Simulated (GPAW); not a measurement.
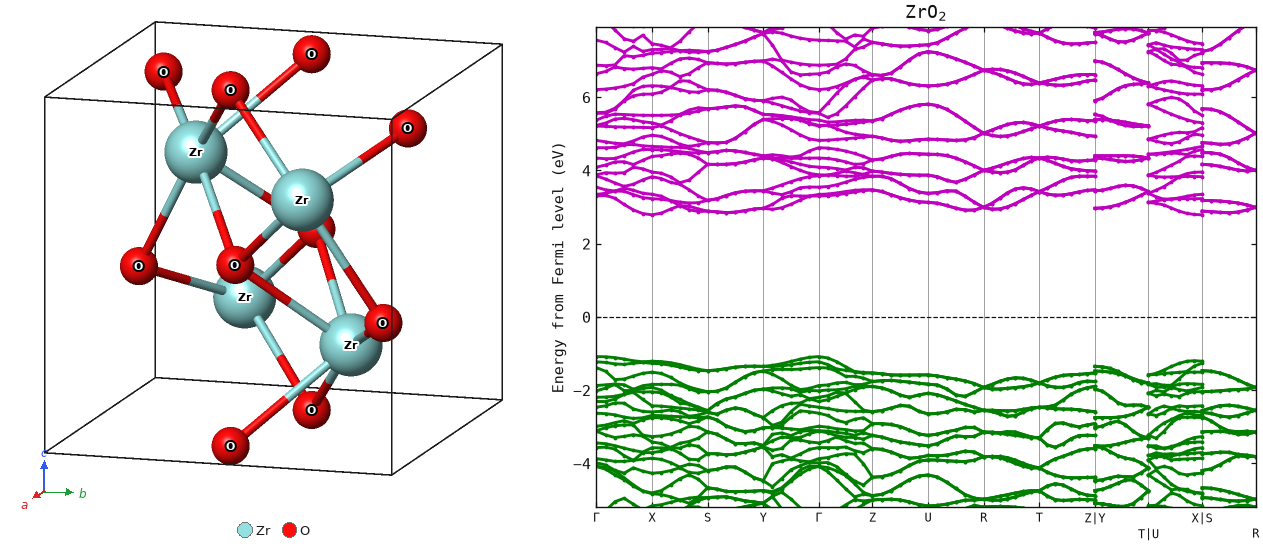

Band structure of ZrO$_{2}$, space group Pca2_1, 12 atoms in the cell (a = 5.26 Å, b = 5.07 Å, c = 5.08 Å, α = 90.00°, β = 90.00°, γ = 90.00°), beside the structure. GPAW; PBE, GPAW PAW data sets (gpaw-data 1.2.1), no spin polarisation, no spin-orbit coupling, 4×4×4 k mesh, 800 eV cutoff, Fermi-Dirac smearing of 0.05 eV. Energies are counted from the Fermi level.

A wide-gap semiconductor or insulator. The gap along this path is 3.87 eV and indirect, from the valence-band top at Γ to the conduction-band bottom at X; the smallest direct gap is 3.99 eV, between U and X. The top valence level at Γ is a single band, not degenerate (spin aside). The next level lies only 0.14 eV lower. The top valence band spans 0.8 eV and the lowest conduction band 0.7 eV. The direct gaps are 4.71 eV at U, 4.92 eV at R and 5.23 eV at T.

LDA, GGA and most meta-GGA functionals understate gaps. The cell is at 4 GPa in this functional. The usual form of ZrO2 is monoclinic. In reduced coordinates of the cell that was run, X is (0, 0.5, 0), S is (0, 0.5, 0.5), Y is (0, 0, 0.5), Z is (0.5, 0, 0), U is (0.5, 0.5, 0), R is (0.5, 0.5, 0.5) and T is (0.5, 0, 0.5).

A run of the PBE band structure behind this (12 atoms in its input) needed 27 min on one thread of Intel Xeon at 2.7 GHz. The host was shared, so the time is rough.
